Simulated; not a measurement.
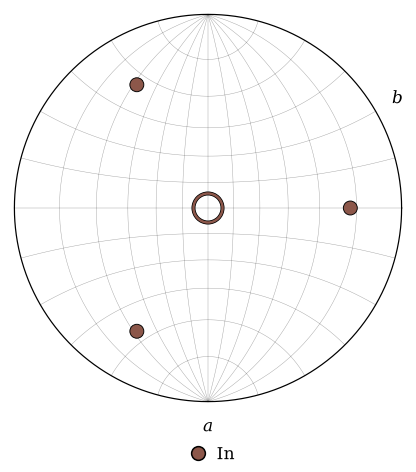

Crystal: In₂SbAs, the input geometry of an electronic-structure calculation (not necessarily at equilibrium). Directions from one arsenic atom at (0, 0, 0.125) to its bonded neighbours, in stereographic projection down c (filled: above the plane of the page or in it, open: below). The drawing is computed from the coordinates (standard cell, symmetry found to 0.002 Å).

Neighbours are counted up to 3.18 Å for In; other elements are left out.

```
In Sb As
1.0
     4.53590    0.00000    0.00000
    -2.26795    3.92821    0.00000
     0.00000    0.00000   22.23920
In Sb As
6 3 3
Direct
  0.00000 0.00000 0.00486
  0.33333 0.66667 0.16207
  0.66667 0.33333 0.33819
  0.00000 0.00000 0.49540
  0.33333 0.66667 0.67152
  0.66667 0.33333 0.82873
  0.33333 0.66667 0.29115
  0.00000 0.00000 0.62448
  0.66667 0.33333 0.95782
  0.00000 0.00000 0.12526
  0.66667 0.33333 0.45859
  0.33333 0.66667 0.79193
```

**How many neighbours are there, and at what angles?**

4: 1 In at 2.68 Å, 3 In at 2.74 Å. Angles between bonds: 107° (3×), 111° (3×).

**What is the site's symmetry in the crystal?**

Point group 3m (C3v), order 6: one threefold axis, three mirror planes. In No. 160, R3m, hexagonal axes this is Wyckoff position 3a.

Cost: a run of the PBE single point behind this (4 atoms in its input) took 8.4 min (wall time) on one thread of Arm Neoverse V1. The command was `dft run input.yaml --threads 1 --pin off --max-ram 2560MiB --backend cpu --events-out ev --progress --plain --runs-dir out`. The host was shared, and the program was a development build.
